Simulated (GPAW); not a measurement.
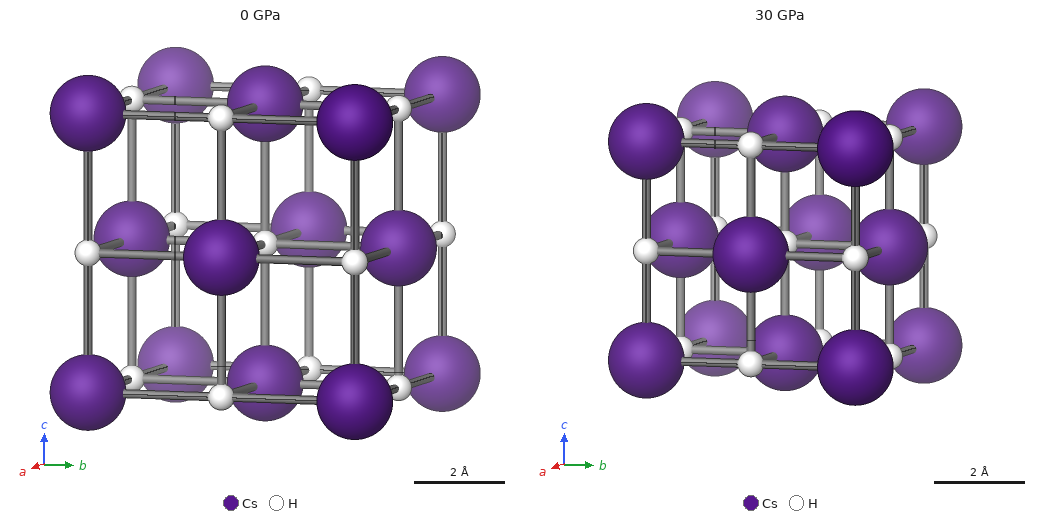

CsH, rock salt (NaCl type), space group Fm-3m (No. 225), relaxed (cell and atoms) under a series of hydrostatic pressures; the conventional cell is drawn at the lowest and the highest, to one scale (sticks follow a distance rule). The start was a structure as deposited in the Crystallography Open Database.

Alike in all runs: GPAW 26.7.0; functional PBEsol; potentials PAW data sets generated in the run's folder for this functional; cutoff 600 eV; k mesh 7 × 7 × 7 on the run's cell of 2 atoms; occupations fermi-dirac, width 0.05 eV; no spin polarisation; no spin-orbit coupling.

```tsv
pressure (GPa)	volume (Å³/atom)	a (Å)
0.0	30.583	6.254
1.9	26.530	5.965
5.1	?	?
9.9	19.853	5.416
19.9	16.573	5.099
30.0	14.716	4.901
```

Question: Fit a third-order Birch-Murnaghan equation to the rows given and use it to fill in the volume that is left out.

Answer: The fit gives V0 = 30.81 Å³/atom, B0 = 9.5 GPa and B0′ = 3.9, which puts the volume at 5.1 GPa at 22.87 Å³/atom. The run gave volume 22.937 Å³/atom; a 5.683 Å.

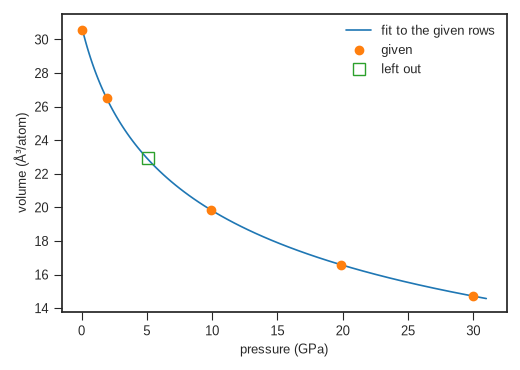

Volume against pressure, with the fit. The structure was kept in its own symmetry, so a change to another phase within this range wouldn't be seen. The gaps aren't listed, since this mesh can miss the band edges.

Caveat: later steps reuse the first step's grids.

Time and hardware: 6 timed runs behind this (PBEsol cell relaxation; inputs of 2 atoms) took 26 to 45 s of wall time each (median 36 s), on one thread of Intel Xeon Platinum 8488C (Sapphire Rapids). The hosts were shared, so the times are rough.
